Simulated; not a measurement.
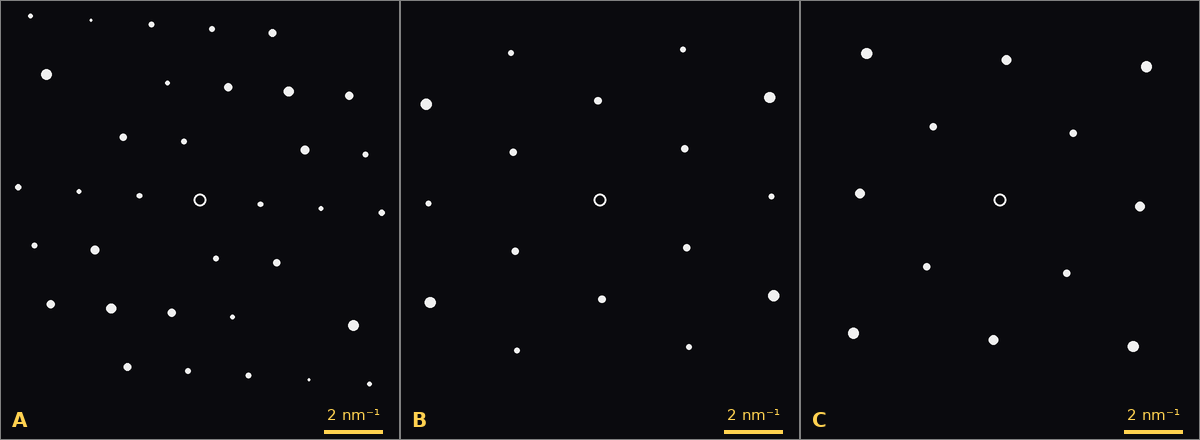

Kinematic zone-axis patterns, calculated for 120 keV electrons with B = 0.5 Å².

All three come from Co3O4, space group Fd-3m (No. 227), a = 8.15 Å. Structure: the input geometry of an electronic-structure calculation (not necessarily at equilibrium).

> Assign the zone axes [001], [110], [111] to A, B and C.

A is [110]: centred rectangular net of -1 1 -1 at d = 4.71 Å and -1 1 1 at d = 4.71 Å, at 70.5°. B is [111]: hexagonal net of -2 2 0 at d = 2.88 Å and -2 0 2 at d = 2.88 Å, at 60.0°. C is [001]: square net of 2 -2 0 at d = 2.88 Å and 2 2 0 at d = 2.88 Å, at 90.0°.

The run behind this (14 atoms in its input) needed 9.2 s (wall time) on 2 threads of Arm Neoverse V1, with a peak memory of 0.5 GiB. The host was shared, and the program was a development build.
